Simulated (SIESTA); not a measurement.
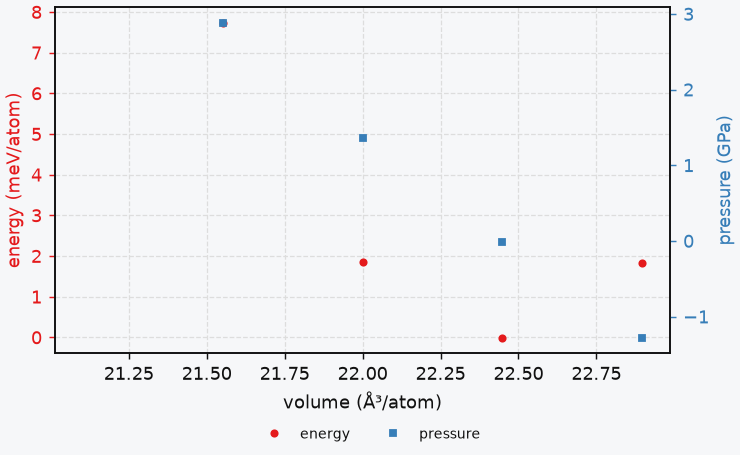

Plotted: energy and pressure against volume for CaSi₂, space group R-3m (No. 166).

Starting cell:
```xyz
3
Lattice="1.9191 1.1080 5.2785 -1.9191 1.1080 5.2785 0.0000 -2.2160 5.2785" Properties=species:S:1:pos:R:3 pbc="T T T"
Ca    0.0000    0.0000    0.0000
Si    0.0000    0.0000    3.1171
Si    0.0000    0.0000   12.7185
```

Method: DFT in numerical atomic orbitals with pseudopotentials, no spin polarisation; energies at scaled volumes of the given cell, shape and fractions fixed, counted from the fit's minimum, third-order Birch-Murnaghan fit (SIESTA 5.4.2). Level: vdW-DF-cx.

- k mesh: 8×8×8
- occupations: Fermi–Dirac
- smearing width: 0.05 eV
- potentials: PseudoDojo 0.4 standard, converted to PSML
- program settings: basis DZP, mesh cutoff 800 Ry

The point at volume 21.10 Å³/atom is left out of the plot. What does the calculation give there?

```
volume (Å³/atom)  energy (meV/atom)  pressure (GPa)
           21.10              18.20            4.63
```

Caveats: mulliken charges of long orbitals; the atomic fractions, and in a volume scan the shape, are frozen while scaling, which makes layered, chain and framework solids too stiff.

Timing: the vdW-DF-cx equation of state behind this (3 atoms in its input) took 27 min of wall time on one thread of Arm Neoverse V1. The host was shared with other jobs, which can slow a run.
